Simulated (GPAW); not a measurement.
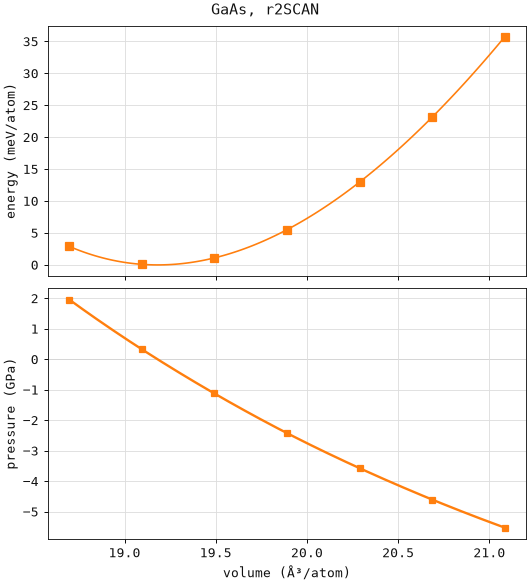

Plotted: energy and pressure against volume for GaAs, space group Pmm2 (No. 25).

Starting cell:
```cif
data_structure
_symmetry_space_group_name_H-M 'P 1'
_symmetry_Int_Tables_number 1
_cell_length_a 2.6751
_cell_length_b 5.2695
_cell_length_c 2.8221
_cell_angle_alpha 90.000
_cell_angle_beta 90.000
_cell_angle_gamma 90.000
_cell_volume 39.78
loop_
_atom_site_label
_atom_site_type_symbol
_atom_site_fract_x
_atom_site_fract_y
_atom_site_fract_z
_atom_site_occupancy
As1 As 0.00000 0.00000 0.00061 1
Ga1 Ga 0.00000 0.50000 0.64939 1
```

Method: PAW DFT in plane waves, on a grid or in atomic orbitals, no spin polarisation; energies at scaled volumes of the given cell, shape and fractions fixed, counted from the fit's minimum, third-order Birch-Murnaghan fit (GPAW 26.7.0). Level: r2SCAN.

k mesh 10×5×9; occupations Fermi–Dirac; smearing width 0.05 eV; potentials GPAW PAW data sets (gpaw data 1.2.1); wave cutoff 600 eV; program settings basis pw.

Question: Give the fitted equation-of-state parameters.

Answer: A third-order Birch–Murnaghan fit gives V0 = 19.18 Å³/atom, B0 = 72.3 GPa and B′ = 4.5.

Question: Read off the course of the pressure.

Answer: It falls from 1.96 GPa at volume 18.70 Å³/atom to −5.52 GPa at 21.08 Å³/atom, and changes sign near 19.19 Å³/atom.

Caveats: the fit and the printed pressures may not fully agree, or the minimum may lie near the end of the range; the atomic fractions, and in a volume scan the shape, are frozen while scaling, which makes layered, chain and framework solids too stiff.

The r2SCAN equation of state behind this (2 atoms in its input) took 7.7 min on one thread of Arm Neoverse V2. The host was shared with other jobs.
